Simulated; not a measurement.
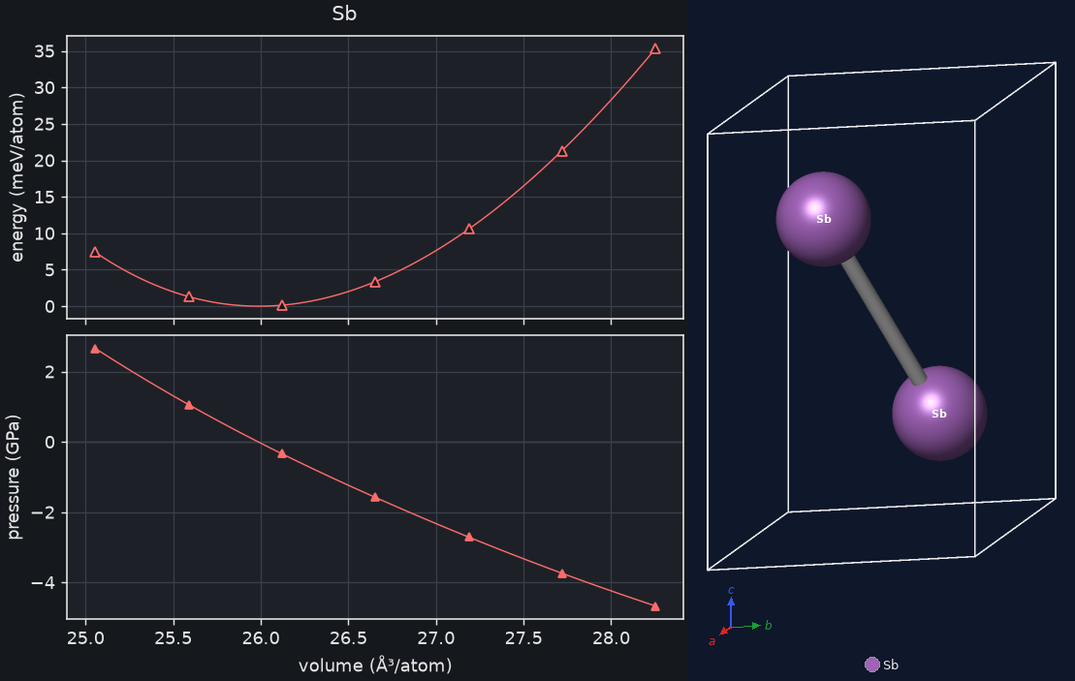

The picture above shows the energy and pressure against volume for Sb, space group P6_3/mmc (No. 194). The conventional cell is drawn beside the plot.

The given structure:
```cif
data_structure
_symmetry_space_group_name_H-M 'P 1'
_symmetry_Int_Tables_number 1
_cell_length_a 3.3545
_cell_length_b 3.3545
_cell_length_c 5.4702
_cell_angle_alpha 90.000
_cell_angle_beta 90.000
_cell_angle_gamma 120.000
_cell_volume 53.31
loop_
_atom_site_label
_atom_site_type_symbol
_atom_site_fract_x
_atom_site_fract_y
_atom_site_fract_z
_atom_site_occupancy
Sb1 Sb 0.66667 0.33333 0.75000 1
Sb2 Sb 0.33333 0.66667 0.25000 1
```

Method: all-electron LAPW DFT, no spin polarisation; energies at scaled volumes of the given cell, shape and fractions fixed, counted from the fit's minimum, third-order Birch-Murnaghan fit. Level: PBEsol.

k mesh 9×9×5; occupations Fermi–Dirac; smearing width 0.05 eV; potentials all electron LAPW, scalar relativistic; program settings basis error eV/atom 0.0005.

Question: Give the fitted equation-of-state parameters.

Answer: A third-order Birch–Murnaghan fit gives V0 = 25.99 Å³/atom, B0 = 66.3 GPa and B′ = 4.2.

Question: Read off the course of the pressure.

Answer: It falls from 2.66 GPa at volume 25.05 Å³/atom to −4.67 GPa at 28.25 Å³/atom, and changes sign near 25.99 Å³/atom.

Note: the atomic fractions, and in a volume scan the shape, are frozen while scaling, which makes layered, chain and framework solids too stiff.

The computed values:

```json
{"volume (Å³/atom)": "25.05", "energy (meV/atom)": "7.42", "pressure (GPa)": "2.66"}
{"volume (Å³/atom)": "25.59", "energy (meV/atom)": "1.29", "pressure (GPa)": "1.06"}
{"volume (Å³/atom)": "26.12", "energy (meV/atom)": "0.15", "pressure (GPa)": "-0.34"}
{"volume (Å³/atom)": "26.65", "energy (meV/atom)": "3.39", "pressure (GPa)": "-1.58"}
{"volume (Å³/atom)": "27.19", "energy (meV/atom)": "10.57", "pressure (GPa)": "-2.71"}
{"volume (Å³/atom)": "27.72", "energy (meV/atom)": "21.32", "pressure (GPa)": "-3.74"}
{"volume (Å³/atom)": "28.25", "energy (meV/atom)": "35.33", "pressure (GPa)": "-4.67"}
```

The PBEsol equation of state behind this (2 atoms in its input) took 57 s of wall time on one thread of Arm Neoverse V2. The host was shared, and the program was a development build.
